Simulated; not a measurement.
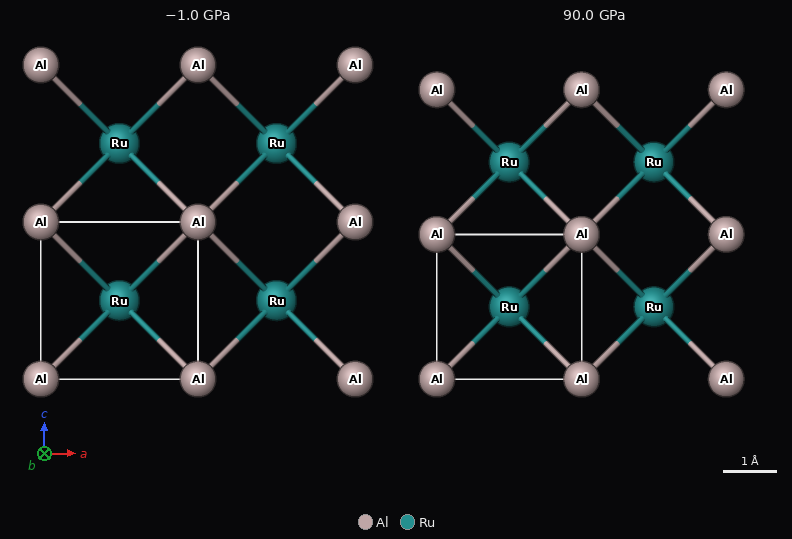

Solid AlRu (set up in Pm-3m), relaxed (cell and atoms) at several target pressures. The picture shows the first and the last member. Style: ball-and-stick. Shown: the cell of the calculation, repeated 2 × 1 × 2 with one cell outlined, along the b axis.

Computed with an electronic-structure code: DFT r2SCAN, scalar-relativistic, plane waves, PAW. Settings: plane-wave cutoff 500 eV; k-point mesh 14 × 14 × 14 at −1.0 to 50.0, 16 × 16 × 16 at 90.0 GPa; occupations gaussian; smearing width 0.1 eV; no spin polarisation; cell and atoms relaxed; force threshold 0.008 eV/Å.

```csv
pressure (GPa),volume (Å³/atom),a (Å)
−1.0,13.327,2.987
0.0,13.265,2.982
1.0,13.207,2.978
4.0,13.035,2.965
12.0,12.636,2.935
25.0,?,?
50.0,11.301,2.827
90.0,10.412,2.751
```

Fill in the missing row.

Answer. Murnaghan's form V = V₀(1 + B′P/B₀)^(−1/B′), with V₀ = 13.265 Å³ from the row at zero pressure, fits the other rows with B₀ = 225 GPa and B′ = 3.85 (largest miss 0.004 Å³). At 25.0 GPa it gives 13.265 × (1 + 3.85 × 25.0/225)^(−1/3.85) = 12.093 Å³ per atom. The calculation gives 12.091 Å³/atom (a = 2.892 Å). The estimate is 0.002 Å³/atom too high. From the first member to the last: Ru–Ru 2.987 → 2.751 Å, Al–Ru 2.587 → 2.383 Å.

The whole series:

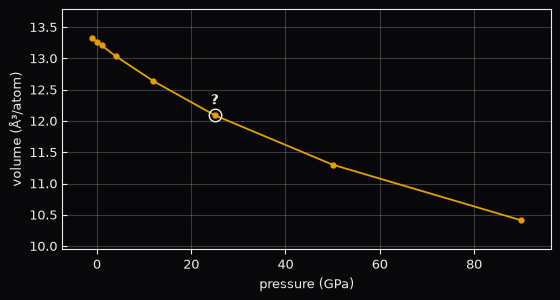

Whether another phase lies lower wasn't checked.

Timing: 8 of the runs behind this (inputs of 2 atoms) needed 14 to 63 s of wall time each (median 44 s), on one thread of AMD EPYC (Zen 3) or Arm Neoverse V1. For example: r2SCAN cell relaxation, 14 s. Launch command: `dft run input.yaml --threads 1 --pin off --max-ram 2560MiB --backend cpu --events-out ev --progress --plain --runs-dir out`. The hosts were shared with other jobs. The program was a development build.
